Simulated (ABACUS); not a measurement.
# Electronic-structure run, with input and output: SnS (part 2 of 2)

Continued. System: SnS (Cmcm, 4 atoms in the cell). Method: Kohn-Sham DFT of a periodic cell, LDA, PseudoDojo NC SR 0.4.1 LDA stringent, no spin polarisation (ABACUS 3.10.1); cutoff 1401.39 eV, 6×6×6 k-mesh, fermi-dirac of 0.05 eV. The structure derives from an entry of the Crystallography Open Database.

**What the program printed, continued**
```
----------------------------------------------------------
     Energy           Rydberg                 eV
----------------------------------------------------------
 E_KohnSham     -930.2949671950      -12657.3123745748
 E_Harris       -930.2875991993      -12657.2121278506
 E_Fermi        0.6619502184         9.0062947628
----------------------------------------------------------

 PW ALGORITHM --------------- ION=   1  ELEC=   7--------------------------------

 Density error is 1.167299777e-08
                          Error Threshold = 8.11651427095e-10
----------------------------------------------------------
     Energy           Rydberg                 eV
----------------------------------------------------------
 E_KohnSham     -930.2949672854      -12657.3123758044
 E_Harris       -930.2955615620      -12657.3204613535
 E_Fermi        0.6619734450         9.0066107771
----------------------------------------------------------

 PW ALGORITHM --------------- ION=   1  ELEC=   8--------------------------------

 Density error is 3.17875985642e-10
                          Error Threshold = 2.08446388751e-11
----------------------------------------------------------
     Energy           Rydberg                 eV
----------------------------------------------------------
 E_KohnSham     -930.2949672882      -12657.3123758434
 E_KS(sigma->0) -930.2949656952      -12657.3123541697
 E_Harris       -930.2946273770      -12657.3077511144
 E_band         -115.2704359469      -1568.3347398223
 E_one_elec     -655.4966572331      -8918.4895583226
 E_Hartree      325.6878606040       4431.2106736446
 E_xc           -119.6097287885      -1627.3738477580
 E_Ewald        -480.8764386847      -6542.6596000600
 E_entropy(-TS) -0.0000031860        -0.0000433474
 E_descf        0.0000000000         0.0000000000
 E_exx          0.0000000000         0.0000000000
 E_Fermi        0.6619786285         9.0066813022
----------------------------------------------------------

 charge density convergence is achieved
 final etot is -12657.312376 eV
 EFERMI = 9.0066813022 eV

 STATE ENERGY(eV) AND OCCUPATIONS    NSPIN == 1
 1/13 kpoint (Cartesian) = 0.0000 0.0000 0.0000 (11907 pws)
       1       -120.095     0.00925926
       2       -120.095     0.00925926
       3       -76.0226     0.00925926
       4       -76.0226     0.00925926
       5       -76.0197     0.00925926
       6       -76.0194     0.00925926
       7       -75.9631     0.00925926
       8       -75.9624     0.00925926
       9       -12.4100     0.00925926
      10       -12.4091     0.00925926
      11       -12.3935     0.00925926
      12       -12.3890     0.00925926
      13       -12.3835     0.00925926
      14       -12.3753     0.00925926
      15       -12.3516     0.00925926
      16       -12.3489     0.00925926
      17       -12.3412     0.00925926
      18       -12.3057     0.00925926
      19       -4.59687     0.00925926
      20       -2.87076     0.00925926
      21        2.79572     0.00925926
      22        3.10281     0.00925926
      23        4.28790     0.00925926
      24        5.32226     0.00925926
      25        5.76219     0.00925926
      26        6.60397     0.00925926
      27        7.09473     0.00925926
      28        8.21790     0.00925926
      29        12.5465    1.66020e-33
      30        12.5747    9.44992e-34
      31        12.7684    1.96017e-35
      32        13.0817    3.72387e-38
      33        13.7691    3.98523e-44
      34        14.3711    2.35443e-49
      35        14.4039    1.22264e-49
      36        15.0465    3.20298e-55
      37        15.8253    5.51048e-62
      38        17.5715    3.74213e-77
      39        18.0300    3.89699e-81
      40        18.0657    1.91050e-81

 2/13 kpoint (Cartesian) = 0.24523 -0.088606 0.0000 (11868 pws)
       1       -120.095      0.0370370
       2       -120.095      0.0370370
       3       -76.0226      0.0370370
       4       -76.0226      0.0370370
       5       -76.0197      0.0370370
       6       -76.0194      0.0370370
       7       -75.9631      0.0370370
       8       -75.9624      0.0370370
       9       -12.4076      0.0370370
      10       -12.4056      0.0370370
      11       -12.3944      0.0370370
      12       -12.3898      0.0370370
      13       -12.3843      0.0370370
      14       -12.3701      0.0370370
      15       -12.3541      0.0370370
      16       -12.3505      0.0370370
      17       -12.3398      0.0370370
      18       -12.3070      0.0370370
      19       -4.43161      0.0370370
      20       -2.89976      0.0370370
      21        2.15536      0.0370370
      22        2.98376      0.0370370
      23        4.21060      0.0370370
      24        5.55155      0.0370370
      25        6.07206      0.0370370
      26        7.17721      0.0370370
      27        7.34019      0.0370370
      28        8.17676      0.0370370
      29        11.0529    6.23763e-20
      30        12.2360    3.30363e-30
      31        12.7865    5.46450e-35
      32        13.0434    3.21003e-37
      33        13.2904    2.29380e-39
      34        13.7272    3.68809e-43
      35        14.8436    7.41288e-53
      36        15.4833    2.05717e-58
      37        15.7089    2.25954e-60
      38        16.7131    4.28360e-69
      39        17.6540    2.87547e-77
      40        18.9523    1.52016e-88

 3/13 kpoint (Cartesian) = 0.49045 -0.17721 0.0000 (11855 pws)
       1       -120.095      0.0370370
       2       -120.095      0.0370370
       3       -76.0226      0.0370370
       4       -76.0226      0.0370370
       5       -76.0197      0.0370370
       6       -76.0194      0.0370370
       7       -75.9631      0.0370370
       8       -75.9625      0.0370370
       9       -12.4028      0.0370370
      10       -12.3985      0.0370370
      11       -12.3983      0.0370370
      12       -12.3920      0.0370370
      13       -12.3834      0.0370370
      14       -12.3624      0.0370370
      15       -12.3587      0.0370370
      16       -12.3501      0.0370370
      17       -12.3388      0.0370370
      18       -12.3098      0.0370370
      19       -3.98850      0.0370370
      20       -3.04275      0.0370370
      21        1.24736      0.0370370
      22        2.27899      0.0370370
      23        4.95583      0.0370370
      24        6.17976      0.0370370
      25        6.62094      0.0370370
      26        7.28618      0.0370370
      27        7.86651      0.0370370
      28        8.32629      0.0370370
      29        10.0210    5.73387e-11
      30        10.7690    1.82472e-17
      31        11.3264    2.63057e-22
      32        11.9875    4.75721e-28
      33        12.5495    6.25869e-33
      34        14.0454    6.34797e-46
      35        15.7521    9.51312e-61
      36        16.2611    3.61381e-65
      37        16.3636    4.64499e-66
      38        17.0742    3.12854e-72
      39        18.3799    1.42647e-83
      40        19.5780        0.00000

 4/13 kpoint (Cartesian) = 0.73568 -0.26582 0.0000 (11878 pws)
       1       -120.095      0.0185185
       2       -120.095      0.0185185
       3       -76.0226      0.0185185
       4       -76.0226      0.0185185
       5       -76.0197      0.0185185
       6       -76.0194      0.0185185
       7       -75.9631      0.0185185
       8       -75.9625      0.0185185
       9       -12.4005      0.0185185
      10       -12.4002      0.0185185
      11       -12.3950      0.0185185
      12       -12.3936      0.0185185
      13       -12.3821      0.0185185
      14       -12.3631      0.0185185
      15       -12.3589      0.0185185
      16       -12.3472      0.0185185
      17       -12.3386      0.0185185
      18       -12.3113      0.0185185
      19       -3.51968      0.0185185
      20       -3.34688      0.0185185
      21       0.841859      0.0185185
      22        1.96503      0.0185185
      23        6.07210      0.0185185
      24        6.07552      0.0185185
      25        6.85907      0.0185185
      26        7.04686      0.0185185
      27        7.96553      0.0185185
      28        8.51254      0.0185176
      29        10.1223    3.77973e-12
      30        10.1707    1.43573e-12
      31        10.2053    7.18805e-13
      32        11.4902    4.96704e-24
      33        11.9759    3.00348e-28
      34        13.9573    1.85087e-45
      35        16.3882    1.42203e-66
      36        17.1347    4.66090e-73
      37        17.5005    3.09842e-76
      38        17.8435    3.25081e-79
      39        18.2005    2.57492e-82
      40        19.2365        0.00000

 5/13 kpoint (Cartesian) = 0.49045 0.0000 0.0000 (11863 pws)
       1       -120.095      0.0185185
       2       -120.095      0.0185185
       3       -76.0226      0.0185185
       4       -76.0226      0.0185185
       5       -76.0197      0.0185185
       6       -76.0194      0.0185185
       7       -75.9631      0.0185185
       8       -75.9625      0.0185185
       9       -12.4038      0.0185185
      10       -12.3994      0.0185185
      11       -12.3978      0.0185185
      12       -12.3885      0.0185185
      13       -12.3873      0.0185185
      14       -12.3598      0.0185185
      15       -12.3588      0.0185185
      16       -12.3514      0.0185185
      17       -12.3400      0.0185185
      18       -12.3083      0.0185185
      19       -4.03309      0.0185185
      20       -2.99510      0.0185185
      21        1.63284      0.0185185
      22        2.00143      0.0185185
      23        4.50011      0.0185185
      24        6.11861      0.0185185
      25        6.77525      0.0185185
      26        7.34736      0.0185185
      27        8.08996      0.0185185
      28        8.40648      0.0185184
      29        9.57488    2.14917e-07
      30        11.1323    6.38463e-21
      31        11.5050    3.69737e-24
      32        11.6432    2.32817e-25
      33        12.8333    1.07053e-35
      34        14.5764    7.76029e-51
      35        15.7099    1.10705e-60
      36        15.9641    6.85243e-63
      37        16.5738    3.47203e-68
      38        16.5903    2.49538e-68
      39        17.4904    3.79281e-76
      40        20.4375        0.00000

 6/13 kpoint (Cartesian) = 0.73568 -0.088606 0.0000 (11843 pws)
       1       -120.095      0.0370370
       2       -120.095      0.0370370
       3       -76.0226      0.0370370
       4       -76.0226      0.0370370
       5       -76.0197      0.0370370
       6       -76.0194      0.0370370
       7       -75.9631      0.0370370
       8       -75.9625      0.0370370
       9       -12.4018      0.0370370
      10       -12.4002      0.0370370
      11       -12.3950      0.0370370
      12       -12.3906      0.0370370
      13       -12.3837      0.0370370
      14       -12.3636      0.0370370
      15       -12.3563      0.0370370
      16       -12.3503      0.0370370
      17       -12.3375      0.0370370
      18       -12.3112      0.0370370
      19       -3.52395      0.0370370
      20       -3.34153      0.0370370
      21       0.801062      0.0370370
      22        2.05356      0.0370370
      23        5.39435      0.0370370
      24        6.84346      0.0370370
      25        6.91679      0.0370370
      26        7.06669      0.0370370
      27        7.85926      0.0370370
      28        8.47698      0.0370361
      29        10.0677    2.25481e-11
      30        10.0889    1.47438e-11
      31        10.3105    1.75143e-13
      32        11.5411    3.58750e-24
      33        11.6106    8.93296e-25
      34        14.6173    6.84935e-51
      35        16.1702    2.22318e-64
      36        16.5960    4.45201e-68
      37        16.9980    1.43620e-71
      38        18.4637    2.66563e-84
      39        18.8927    5.01301e-88
      40        19.2319        0.00000

[... levels at 7 further k points ...]

------------------------------------------------------------------------------------------
 TOTAL-FORCE (eV/Angstrom)
------------------------------------------------------------------------------------------
                       Sn1         0.0000000000        -0.5648830087         0.0000000000
                       Sn2         0.0000000000         0.5648830087         0.0000000000
                        S1         0.0000000000         0.1444220501         0.0000000000
                        S2         0.0000000000        -0.1444220501         0.0000000000
------------------------------------------------------------------------------------------

----------------------------------------------------------------
 TOTAL-STRESS (KBAR)
----------------------------------------------------------------
       -61.3725631486        -0.0000000000         0.0000000000
        -0.0000000000       -46.8056582752        -0.0000000000
         0.0000000000         0.0000000000       -61.8709571960
----------------------------------------------------------------
 TOTAL-PRESSURE: -56.683060 KBAR

 --------------------------------------------
 !FINAL_ETOT_IS -12657.3123758434267074 eV
 --------------------------------------------
```

**Standard output**
```
256
                              ABACUS v3.10.1

               Atomic-orbital Based Ab-initio Computation at UStc

 dft_functional readin is: pz
 dft_functional in pseudopot file is: SLAPWNOGXNOGC
 Please make sure this is what you need
 dft_functional readin is: pz
 dft_functional in pseudopot file is: SLAPWNOGXNOGC
 Please make sure this is what you need

%%%%%%%%%%%%%%%%%%%%%%%%%%%%%%%%%%%%%%%%%%%%%%%%%%%%%%%%%%%%%%%%%%%%%%%%%%%%%%%%%%%%%%%%%%%%%%%%%%%%%%%%%
 Warning: the number of valence electrons in pseudopotential > 4 for Sn: [Kr] 4d10 5s2 5p2
 Pseudopotentials with additional electrons can yield (more) accurate outcomes, but may be less efficient.
 If you're confident that your chosen pseudopotential is appropriate, you can safely ignore this warning.
%%%%%%%%%%%%%%%%%%%%%%%%%%%%%%%%%%%%%%%%%%%%%%%%%%%%%%%%%%%%%%%%%%%%%%%%%%%%%%%%%%%%%%%%%%%%%%%%%%%%%%%%%

 UNIFORM GRID DIM        : 75 * 75 * 54
 UNIFORM GRID DIM(BIG)   : 75 * 75 * 54
 ---------------------------------------------------------
 Self-consistent calculations for electrons
 ---------------------------------------------------------
 SPIN    KPOINTS         PROCESSORS  THREADS
 1       52              4           4
 ---------------------------------------------------------
 Use plane wave basis
 ---------------------------------------------------------
 ELEMENT NATOM       XC
 Sn      2
 S       2
 ---------------------------------------------------------
 Initial plane wave basis and FFT box
 ---------------------------------------------------------
 -------------------------------------------
 SELF-CONSISTENT :
 -------------------------------------------
 START CHARGE      : atomic
 ITER       ETOT/eV          EDIFF/eV         DRHO
 DA1     -1.26564453e+04   0.00000000e+00   1.8783e-01
 DA2     -1.26571171e+04  -6.71849818e-01   6.7351e-02
 DA3     -1.26573091e+04  -1.91978790e-01   1.3458e-03
 DA4     -1.26573122e+04  -3.12389887e-03   5.3462e-05
 DA5     -1.26573124e+04  -1.61306508e-04   3.0027e-06
 DA6     -1.26573124e+04  -1.03218932e-05   4.5452e-07
 DA7     -1.26573124e+04  -1.22955942e-06   1.1673e-08
 DA8     -1.26573124e+04  -3.90718846e-08   3.1788e-10
----------------------------------------------------------------
 TOTAL-STRESS (KBAR)
----------------------------------------------------------------
       -61.3725631486        -0.0000000000         0.0000000000
        -0.0000000000       -46.8056582752        -0.0000000000
         0.0000000000         0.0000000000       -61.8709571960
----------------------------------------------------------------
 TOTAL-PRESSURE: -56.683060 KBAR
```

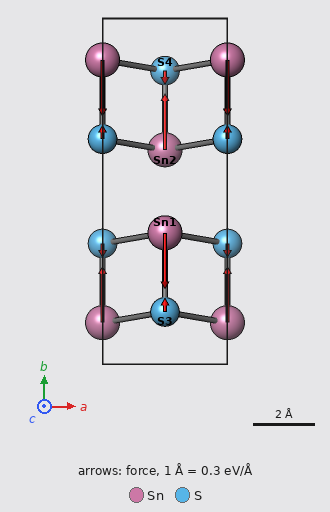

Forces on the atoms as red arrows (ball-and-stick view of the cell 2 times as large as that of the calculation, set on its symmetry axes, along the c axis; atoms are numbered from 1 in the order of the input). The largest act on Sn1, Sn2 (0.56 eV/Å). The geometry is not a stationary point of this energy.

This output came from the following input.

**Input**
```
INPUT_PARAMETERS
suffix              SnS
calculation         scf
basis_type          pw
pseudo_dir          ./
symmetry            1
dft_functional      pz
ecutwfc             103
pseudo_rcut         10
nspin               1
nbands              40
ks_solver           dav
smearing_method     fd
smearing_sigma      0.00367493
scf_thr             1e-08
scf_nmax            100
mixing_type         broyden
mixing_beta         0.7
cal_force           1
cal_stress          1
out_chg             1
kpar                4
```

**File STRU**
```
ATOMIC_SPECIES
Sn 118.7100 Sn.upf
S 32.0600 S.upf

LATTICE_CONSTANT
11.5333804718

LATTICE_VECTORS
0.3398216154 -0.9404899094 0.0000000000
0.3398216154 0.9404899094 0.0000000000
0.0000000000 0.0000000000 0.6843948348

ATOMIC_POSITIONS
Cartesian

Sn
0.0
2
0.3398216154 0.7147723312 0.5132961261 1 1 1
0.3398216154 -0.7147723312 0.1710987087 1 1 1

S
0.0
2
0.3398216154 0.2840279526 0.5132961261 1 1 1
0.3398216154 -0.2840279526 0.1710987087 1 1 1
```

**File KPT**
```
K_POINTS
0
Gamma
6 6 6 0 0 0
```

Launch command:
```bash
OMP_NUM_THREADS=1 mpirun -np 4 abacus > log
```

**Results in brief**

| quantity | value |
| --- | --- |
| outcome | converged |
| space group (tolerance 0.01 Å) | Cmcm (63) |
| electrons treated | 56 |
| free energy | −12657.3124 eV |
| Fermi energy of the self-consistent step | 9.007 eV |
| gap on the k-point mesh | 0.58 eV |
| pressure | −5.67 GPa |
| largest force (length of the vector) | 0.565 eV/Å |
| hardware | 4 threads of AMD EPYC (Zen 3), 16 GiB of memory available, shared host |

**Notes**

The cell is under a tension of 5.7 GPa at this level, so it is not at its volume of zero pressure.
